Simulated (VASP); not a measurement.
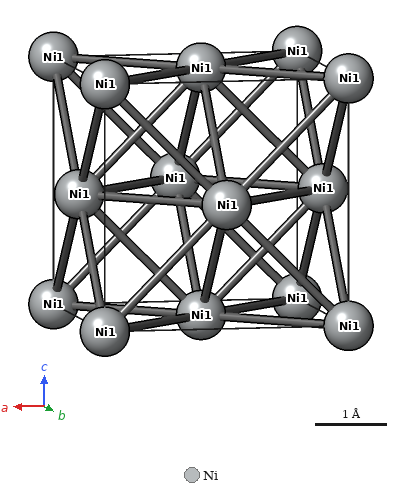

The structure (ball-and-stick view of the cell 4 times as large as that of the calculation, set on its symmetry axes, seen at an oblique angle; atoms are numbered from 1 in the order of the input).

## Two runs on Ni

System: Ni (Fm-3m, 1 atom in the cell).
Method of run A: Kohn-Sham DFT of a periodic cell, PBE, VASP PAW PBE potentials, recommended, spin-polarised (VASP 6.6.1).

The structure derives from an entry of the Crystallography Open Database. 

### INCAR, run A
```
SYSTEM = Ni
PREC = Accurate
ENCUT = 200
EDIFF = 1E-7
ISMEAR = 0
SIGMA = 0.1
LREAL = .FALSE.
LASPH = .TRUE.
NELM = 150
ALGO = Normal
ISIF = 2
LWAVE = .FALSE.
LCHARG = .FALSE.
ISPIN = 2
MAGMOM = 0.8
LORBIT = 11
LMAXMIX = 4
GGA = PE
```

### KPOINTS, run A
```
Automatic mesh
0
G
  14 14 14
  0 0 0
```

### POSCAR, run A
```
Ni
1.0
    0.0000000000      1.7619350000      1.7619350000
    1.7619350000      0.0000000000      1.7619350000
    1.7619350000      1.7619350000      0.0000000000
Ni
1
Direct
    0.0000000000      0.0000000000      0.0000000000
```

Command:
```bash
cat potpaw_PBE.64/Ni/POTCAR > POTCAR
mpirun -np 1 vasp_std > vasp.out
```

Hardware: 1 thread of Intel Xeon (Emerald Rapids), 192 GiB of memory available, shared host.

### OSZICAR and lines of OUTCAR (run A)
```
N       E                     dE             d eps       ncg     rms          rms(c)
DAV:   1     0.593166317697E+01    0.59317E+01   -0.28778E+03  4065   0.602E+02
DAV:   2    -0.638282029660E+01   -0.12314E+02   -0.11841E+02  3812   0.953E+01
DAV:   3    -0.644615009697E+01   -0.63330E-01   -0.63309E-01  4308   0.773E+00
DAV:   4    -0.644627202148E+01   -0.12192E-03   -0.12192E-03  4065   0.324E-01
DAV:   5    -0.644627280131E+01   -0.77983E-06   -0.77856E-06  4151   0.225E-02    0.115E+01
DAV:   6    -0.533625131674E+01    0.11100E+01   -0.21454E+01  3867   0.530E+01    0.488E+00
DAV:   7    -0.499687881647E+01    0.33937E+00   -0.27566E+00  3874   0.174E+01    0.118E+00
DAV:   8    -0.499214323647E+01    0.47356E-02   -0.65567E-03  4177   0.645E-01    0.608E-01
DAV:   9    -0.499095016028E+01    0.11931E-02   -0.52894E-04  4483   0.156E-01    0.247E-01
DAV:  10    -0.499069914452E+01    0.25102E-03   -0.33811E-04  4758   0.129E-01    0.227E-02
DAV:  11    -0.499070915890E+01   -0.10014E-04   -0.49801E-06  4027   0.237E-02    0.163E-02
DAV:  12    -0.499070991432E+01   -0.75542E-06   -0.20100E-07  3700   0.498E-03    0.795E-03
DAV:  13    -0.499070704779E+01    0.28665E-05   -0.19696E-07  1944   0.374E-03    0.876E-04
DAV:  14    -0.499070699190E+01    0.55889E-07   -0.10917E-08  1929   0.104E-03
   1 F= -.49907070E+01 E0= -.49847221E+01  d E =-.119698E-01  mag=     0.5420
[... from OUTCAR:]
  free energy    TOTEN  =        -4.99070699 eV
  energy without entropy =       -4.97873720  energy(sigma->0) =       -4.98472210
 E-fermi :   8.9165     XC(G=0): -13.1778     alpha+bet :-16.3731
  free  energy   TOTEN  =        -4.9907069919 eV
  energy  without entropy=       -4.9787372001  energy(sigma->0) =       -4.98472210
```

The input of run B differs as follows (lines with − go, lines with + come):
```diff
-ENCUT = 200
+ENCUT = 700
```

Predict how the results change.

The free energy of run B is 480.5 meV per atom lower, which measures how much it depends on this numerical setting. The net moment of the cell goes from 0.54 to 0.59 μB. The pressure goes from −120.68 to −1.11 GPa. More plane waves can only lower the energy of a fixed Hamiltonian, so the higher cutoff gives the lower value. The lower cutoff gives the lower pressure, as an incomplete plane-wave basis does (Pulay stress). The number of SCF iterations is the same. The plane waves at Γ go from 76.0 to 475.0. On the same kind of shared host run B took about 2.3 times as long.

### OSZICAR and lines of OUTCAR (run B)
```
N       E                     dE             d eps       ncg     rms          rms(c)
DAV:   1     0.278525830701E+02    0.27853E+02   -0.58317E+03  3768   0.179E+03
DAV:   2    -0.595313208949E+01   -0.33806E+02   -0.32654E+02  3794   0.185E+02
DAV:   3    -0.649799354936E+01   -0.54486E+00   -0.54314E+00  4469   0.309E+01
DAV:   4    -0.650307947502E+01   -0.50859E-02   -0.50852E-02  4251   0.259E+00
DAV:   5    -0.650321196094E+01   -0.13249E-03   -0.13248E-03  4412   0.359E-01    0.995E+00
DAV:   6    -0.582440150488E+01    0.67881E+00   -0.17018E+01  3915   0.683E+01    0.619E+00
DAV:   7    -0.548908381456E+01    0.33532E+00   -0.29140E+00  3949   0.264E+01    0.187E+00
DAV:   8    -0.547431801410E+01    0.14766E-01   -0.15886E-02  5375   0.146E+00    0.964E-01
DAV:   9    -0.547184400112E+01    0.24740E-02   -0.15732E-03  5412   0.397E-01    0.254E-01
DAV:  10    -0.547121810490E+01    0.62590E-03   -0.92755E-04  5305   0.285E-01    0.472E-02
DAV:  11    -0.547122365394E+01   -0.55490E-05   -0.11311E-05  3998   0.511E-02    0.197E-02
DAV:  12    -0.547122361774E+01    0.36196E-07   -0.18214E-06  4767   0.133E-02    0.427E-03
DAV:  13    -0.547122331881E+01    0.29893E-06   -0.49844E-08  2122   0.246E-03    0.112E-03
DAV:  14    -0.547122336317E+01   -0.44363E-07   -0.81896E-09  1937   0.133E-03
   1 F= -.54712234E+01 E0= -.54661295E+01  d E =-.101877E-01  mag=     0.5930
[... from OUTCAR:]
  free energy    TOTEN  =        -5.47122336 eV
  energy without entropy =       -5.46103566  energy(sigma->0) =       -5.46612951
 E-fermi :   9.2965     XC(G=0): -13.2227     alpha+bet :-16.3731
  free  energy   TOTEN  =        -5.4712233632 eV
  energy  without entropy=       -5.4610356551  energy(sigma->0) =       -5.46612951
```

### The two runs side by side

```tsv
quantity	run A	run B
outcome	converged	converged
free energy per atom (eV)	−4.9907	−5.4712
energy per atom, smearing taken to zero (eV)	−4.9847	−5.4661
gap on the mesh (eV)	0.00	0.00
net moment of the cell (μB)	0.54	0.59
pressure (GPa)	−120.68	−1.11
largest force (eV/Å)	0.000	0.000
SCF iterations	14	14
irreducible k-points	104	104
plane waves at Γ	76	475
```

For run A: The cell is under a tension of 121 GPa at this level, so it is not at its volume of zero pressure.

Of two timed runs behind this (PBE single point), the shorter took 7.4 s of wall time and the longer 17 s, on one MPI rank of Intel Xeon Platinum 8559C (Emerald Rapids). The machines were shared, so the times are rough.
